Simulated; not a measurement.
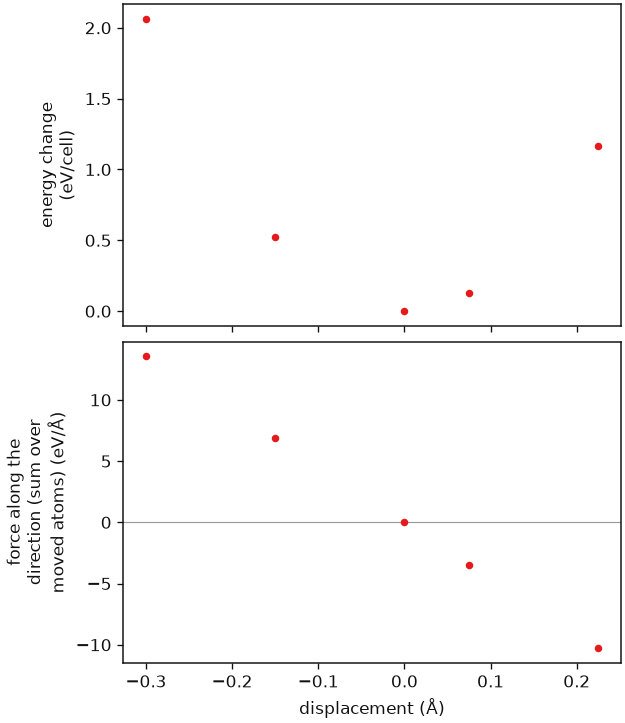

The plot gives the computed energy change and force along the direction (sum over moved atoms) against displacement for Ti₅Al₂C₃, space group R-3m (No. 166).

Structure:
```
CELL_PARAMETERS angstrom
1.53183 0.88440 16.17323
-1.53183 0.88440 16.17323
0.00000 -1.76880 16.17323
ATOMIC_POSITIONS crystal
Ti 0.50000 0.50000 0.50000
Ti 0.78450 0.78450 0.78450
Ti 0.69026 0.69026 0.69026
Ti 0.30974 0.30974 0.30974
Ti 0.21550 0.21550 0.21550
Al 0.59614 0.59614 0.59614
Al 0.40386 0.40386 0.40386
C 0.86001 0.86001 0.86001
C 0.13999 0.13999 0.13999
C 0.00000 0.00000 0.00000
```

Method: all atoms of one element of a crystal moved along a line, all else fixed, by plane-wave density functional theory with PAW datasets, free energies less that of the undisturbed cell; scalar-relativistic. Level: r2SCAN, no spin polarisation.

- wave cutoff: 500 eV
- k mesh: 12×12×12
- occupations: Gaussian
- smearing width: 0.15 eV
- k shift: (0, 0, 0) (mesh steps)
- start: relaxed
- moved element: C
- direction: (−0.5, −0.866, 0) (Cartesian unit vector)

### Is the given structure stable along this path?

Yes: the energy rises on both sides of the starting structure, which is therefore a minimum along this path.

### Read off the course of the force along the direction (sum over moved atoms).

It falls from 13.6 eV/Å at displacement −0.300 Å to −10.3 eV/Å at 0.225 Å, and changes sign near 0.00 Å.

Timing: 5 of the runs behind this (r2SCAN single point; inputs of 10 atoms) needed 51 s to 4.3 min of wall time each (median 4 min), on 2 threads of Intel Xeon 6975P-C (Granite Rapids) or virtual AMD Turin (Zen 5). Launch command: `dft run input.yaml --threads 2 --pin off --max-ram 5120MiB --backend cpu --events-out ev --progress --plain --runs-dir out`. The hosts were shared with other jobs. The program was a development build.
